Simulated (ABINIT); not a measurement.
This input was run:

```
ndtset 2

pp_dirpath "./"
pseudos "Te.LDA_PW-JTH.xml, As.LDA_PW-JTH.xml"

acell 3*1.0
rprim
    13.5656824445    -3.7982550242     0.0000000000
    13.5656824445     3.7982550242     0.0000000000
    -1.6651685353     0.0000000000    18.6321381984
ntypat 2
znucl 52 33
natom 10
typat 1 1 1 1 1 1 2 2 2 2
xred
     0.6256000000     0.6256000000     0.9645000000
     0.3744000000     0.3744000000     0.0355000000
     0.2223000000     0.2223000000     0.6610000000
     0.7777000000     0.7777000000     0.3390000000
     0.9711000000     0.9711000000     0.7132000000
     0.0289000000     0.0289000000     0.2868000000
     0.3867000000     0.3867000000     0.5594000000
     0.6133000000     0.6133000000     0.4406000000
     0.7974000000     0.7974000000     0.8592000000
     0.2026000000     0.2026000000     0.1408000000
chkprim 0
chksymtnons 0
tolsym 1.0e-6

ecut 408.170794 eV
pawecutdg 30.0

ixc 7

occopt 3
tsmear 0.00183747

nstep 100

iomode 3
prtwf 0
prteig 0
prtebands 0
enunit 1
prtden1 1

kptopt1 1
ngkpt1 5 5 2
nshiftk1 1
shiftk1 0.0 0.0 0.0
nband1 58
tolvrs1 1.0e-9

iscf2 -2
getden2 1
nband2 64
nbdbuf2 4
tolwfr2 1.0e-11
kptopt2 -3
ndivsm2 5
prteig2 1
kptbounds2
     0.0000000000     0.0000000000     0.0000000000
     0.5000000000     0.5000000000    -1.0000000000
     0.5000000000     0.5000000000    -0.5000000000
     0.7327953914     0.2672046086    -0.5000000000
```

System: As₂Te₃, space group C2/m (No. 12), 10 atoms in the primitive cell.

Computed with ABINIT: LDA, JTH PAW LDA v2.0, no spin polarisation, no spin-orbit coupling, 5×5×2 k mesh, 408 eV cutoff.

What does the calculation give for the electronic structure? The path is Γ–Y–L–I.

The bands leave a gap. The gap along this path is 0.41 eV and indirect, from the valence-band top between Γ and Y to the conduction-band bottom at L; the smallest direct gap is 0.48 eV, between Γ and Y. At Y the lowest conduction band lies only 0.03 eV higher. The top valence band spans 0.6 eV and the lowest conduction band 1.1 eV. The direct gaps are 0.53 eV at L, 0.94 eV at Y and 1.47 eV at Γ.

Spin-orbit coupling is left out, which matters for Te and As. LDA, GGA and most meta-GGA functionals understate gaps. In reduced coordinates of the cell that was run, Y is (0.5, 0.5, −1), L is (0.5, 0.5, −0.5) and I is (0.733, 0.267, −0.5).

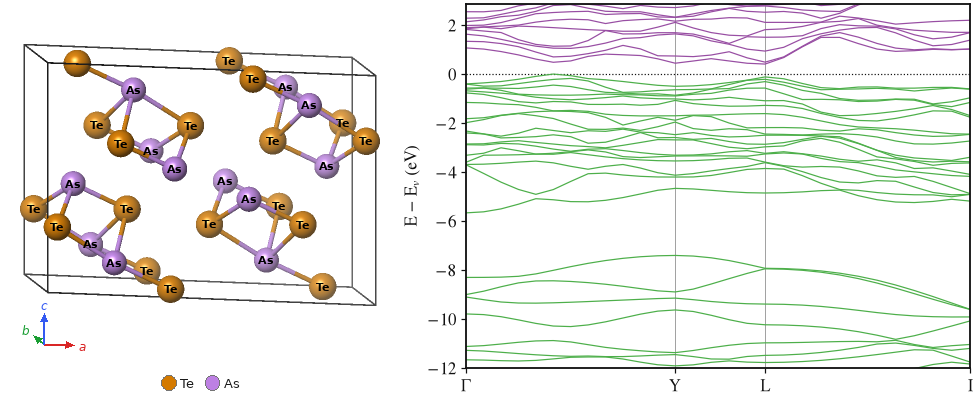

Band structure, beside the structure. Energies are counted from the top of the valence band.

Cost: a run of the LDA band structure behind this (10 atoms in its input) took 11 min of wall time on one thread of Intel Xeon 6975P-C (Granite Rapids). The command was `abinit run.abi > log 2>&1`. The host was shared, so the time is rough.
